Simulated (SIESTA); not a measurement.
## A series of single points on ZnSnAs₂

System: ZnSnAs₂ (I-42d, 8 atoms in the cell).
Method: Kohn-Sham DFT of a periodic cell, LDA, PseudoDojo 0.4 standard, converted to PSML, no spin polarisation (SIESTA 5.4.2).

The 7 runs differ only in the geometry, by an even scaling of the cell at fixed fractional positions. The structure derives from an entry of the Crystallography Open Database.

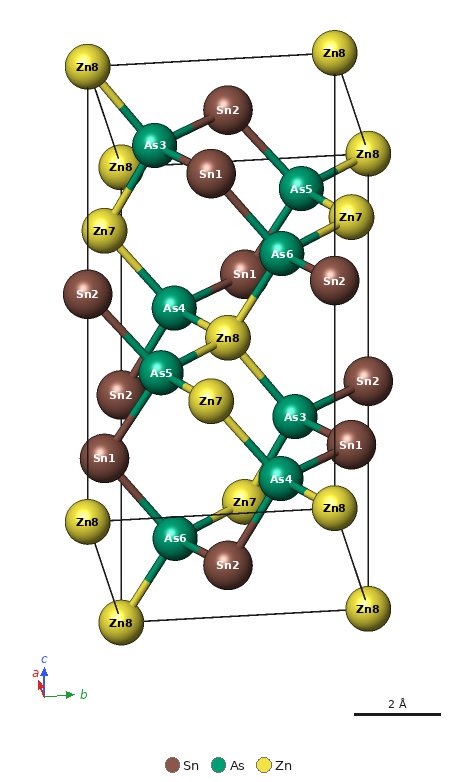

Figure 1. The structure of run 4 (ball-and-stick view of the cell 2 times as large as that of the calculation, set on its symmetry axes, seen at an oblique angle; atoms are numbered from 1 in the order of the input). An atom can appear more than once, as a periodic image.

## Input of run 4
```
SystemName                      ZnSnAs2
SystemLabel                     ZnSnAs2
NumberOfSpecies                 3
NumberOfAtoms                   8
%block ChemicalSpeciesLabel
  1  50 Sn
  2  33 As
  3  30 Zn
%endblock ChemicalSpeciesLabel

LatticeConstant                 1.0 Ang
%block LatticeVectors
    -2.9255000000     2.9255000000     5.8510000000
     2.9255000000    -2.9255000000     5.8510000000
     2.9255000000     2.9255000000    -5.8510000000
%endblock LatticeVectors
AtomicCoordinatesFormat         Fractional
%block AtomicCoordinatesAndAtomicSpecies
     0.2500000000     0.7500000000     0.5000000000  1  Sn
     0.5000000000     0.5000000000     0.0000000000  1  Sn
     0.1120000000     0.6250000000     0.9870000000  2  As
     0.8750000000     0.8880000000     0.5130000000  2  As
     0.6380000000     0.1250000000     0.0130000000  2  As
     0.3750000000     0.3620000000     0.4870000000  2  As
     0.7500000000     0.2500000000     0.5000000000  3  Zn
     0.0000000000     0.0000000000     0.0000000000  3  Zn
%endblock AtomicCoordinatesAndAtomicSpecies

%block kgrid.MonkhorstPack
    5   0   0  0.0
    0   5   0  0.0
    0   0   5  0.0
%endblock kgrid.MonkhorstPack
XC.Functional                   LDA
XC.Authors                      PW92
PAO.BasisSize                   DZP
PAO.EnergyShift                 0.003 Ry
Mesh.Cutoff                     800 Ry
OccupationFunction              FD
ElectronicTemperature           0.05 eV
MaxSCFIterations                120
SCF.MustConverge                false
SCF.Mixer.Method                Pulay
SCF.Mixer.Weight                0.25
SCF.Mixer.History               8
SCF.DM.Tolerance                5.0e-05
SCF.H.Tolerance                 1.0e-03 eV
WriteForces                     true
Charge.Mulliken                 end
%block PAO.Basis
  Sn 4
  n=5 0 2
    6.393 0.000
  n=5 1 2
    8.565 0.000
  n=4 2 2
    3.767 0.000
  n=5 2 1
    8.565
  As 4
  n=4 0 2
    5.501 0.000
  n=4 1 2
    7.297 0.000
  n=3 2 2
    2.890 0.000
  n=4 2 1
    7.297
  Zn 5
  n=3 0 2
    2.281 0.000
  n=4 0 2
    6.292 0.000
  n=3 1 2
    2.537 0.000
  n=4 1 1
    6.292
  n=3 2 2
    4.164 0.000
%endblock PAO.Basis
```

Command:
```bash
siesta < ZnSnAs2.fdf > ZnSnAs2.out 2>&1
```

Run 6 differs from it as follows:
```diff
-    -2.9255000000     2.9255000000     5.8510000000
-     2.9255000000    -2.9255000000     5.8510000000
-     2.9255000000     2.9255000000    -5.8510000000
+    -2.9639978359     2.9639978359     5.9279956718
+     2.9639978359    -2.9639978359     5.9279956718
+     2.9639978359     2.9639978359    -5.9279956718
```

## Results, with one run withheld

| run | volume per atom (Å³) | free energy per atom, from the lowest run given (meV) | pressure (GPa) | gap on the mesh (eV) |
| --- | --- | --- | --- | --- |
| 1 | 23.536 | 11.46 | 3.56 | 0.29 |
| 2 | 24.037 | 3.14 | 1.80 | 0.16 |
| 3 | 24.537 | 0.00 | 0.25 | 0.00 |
| 4 | 25.038 | 1.45 | −1.14 | 0.00 |
| 5 | 25.539 | 7.01 | −2.39 | 0.00 |
| 6 | 26.040 | ? | ? | ? |
| 7 | 26.540 | 28.74 | −4.47 | 0.00 |

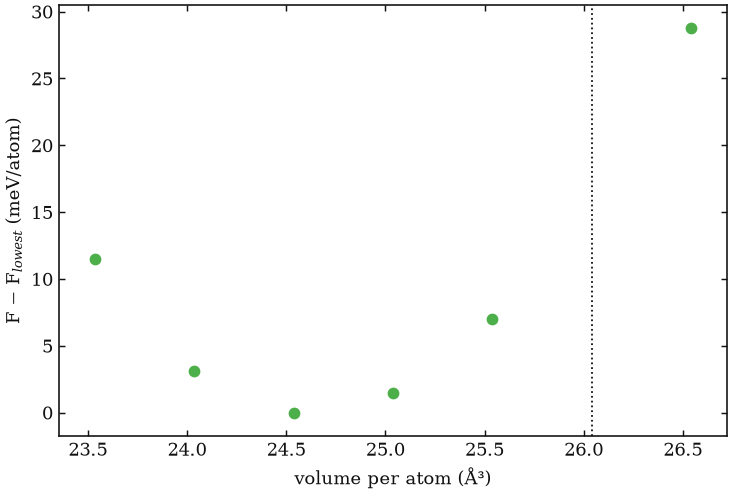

Figure 2. Free energy per atom of the runs given; the dotted line marks run 6.

Fit the runs given and predict run 6.

A cubic polynomial in V^(−2/3) (the Birch–Murnaghan form), fitted to the 6 runs given, misses them by under 0.01 meV per atom. With x = V^(−2/3) − 0.11747 Å⁻², it reads F = 0.34723 − 1205.3 x + 8.746e+05 x² + 2.197e+06 x³ (meV per atom). At run 6 it gives 16.25 meV per atom, and the run itself gives 16.25. The slope of the fit gives a pressure −dF/dV of −3.50 GPa there, and the run prints −3.50 GPa. The fit has its minimum at 24.621 Å³ per atom, where V d²F/dV² gives 71 GPa. Cell shape and fractional positions are held, so this is the stiffness under even scaling; the relaxed bulk modulus wasn't computed. The gap on the mesh lies between 0.00 eV (run 3) and 0.29 eV (run 1); run 6 has 0.00 eV. These are gaps of this functional on this mesh, which can miss the band edges; they aren't the measured gap.

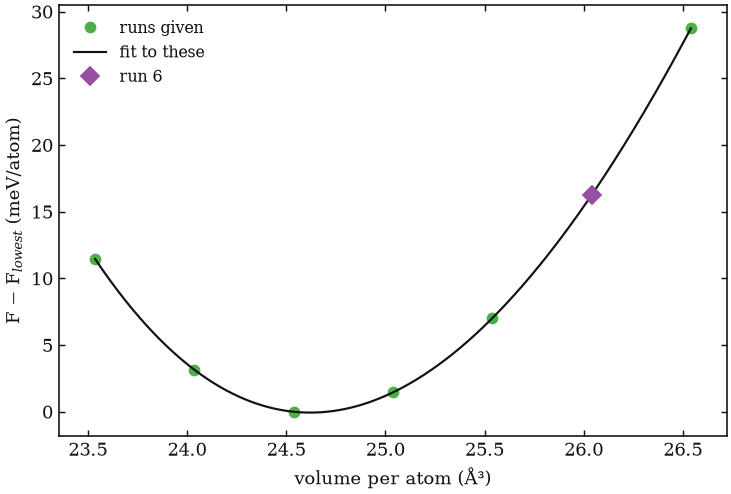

Figure 3. The fit and the withheld run.

## Some lines of the output (run 6)
```
[...]
outcell: Cell volume (Ang**3)        :    208.3165
stepf: Fermi-Dirac step function
siesta: Etot    =    -27113.831325
siesta: FreeEng =    -27113.855620
        iscf     Eharris(eV)        E_KS(eV)     FreeEng(eV)     dDmax    Ef(eV) dHmax(eV)
siesta: E_KS(eV) =           -27178.0944
siesta: E_KS - E_eggbox =    -27178.0944
siesta: Etot    =    -27178.094428
siesta: FreeEng =    -27178.096429
siesta:         Fermi =      -4.303810
siesta: Cell volume =        208.316482 Ang**3
    Orbital volume contribution        =           7.478327 eV
```

Notes: Points of doubt noted for this run: mulliken charges of long orbitals; valence orbitals made in semicore potential. With a small basis of atomic orbitals these values can differ much from converged plane-wave results.

Timing: 7 timed runs behind this (LDA single point; inputs of 8 atoms) took 1.8 to 2 min of wall time each (median 1.9 min), on one thread of AMD EPYC 9R45 (Zen 5). Launch command of the longest: `siesta ZnSnAs2.fdf > ZnSnAs2.out 2>&1`. The hosts were shared, so the times are rough.
